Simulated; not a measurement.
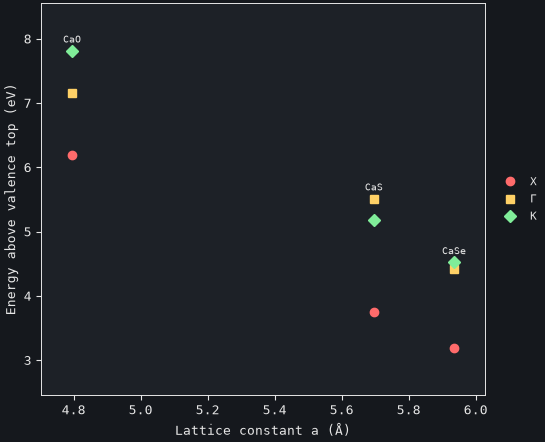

Lowest conduction level at each named k point, counted from the valence-band top at Γ, for three rocksalt crystals against the lattice constant, each in a cell relaxed with r2SCAN. All by the program with dielectric-dependent PBE0, without spin-orbit coupling, no moments; potentials: built-in PAW set.

### How does the value at Γ change from O to Se?

CaO 7.15, CaS 5.51 and CaSe 4.41 eV: it falls at each step to the heavier element.

### With the valence top at Γ, which of these have their lowest conduction level there too?

Not one of them; CaO has it at X, CaS has it at X and CaSe has it at X.

```
compound  a (Å)  k mesh  X (eV)  Γ (eV)  K (eV)
     CaO  4.795   6×6×6    6.19    7.15    7.81
     CaS  5.696   6×6×6    3.75    5.51    5.18
    CaSe  5.935   6×6×6    3.20    4.41    4.52
```

The k mesh is thin for exact exchange. The PAW data sets were made with another functional. CaSe: spin-orbit coupling is left out, which matters for Se.

Time and hardware: 3 timed runs behind this (inputs of 2 atoms) took 18 to 81 s of wall time each, on 2 threads of AMD EPYC 7R43 (Zen 3) or Arm Neoverse V1 (where recorded). Some hosts were shared, and the program was a development build.
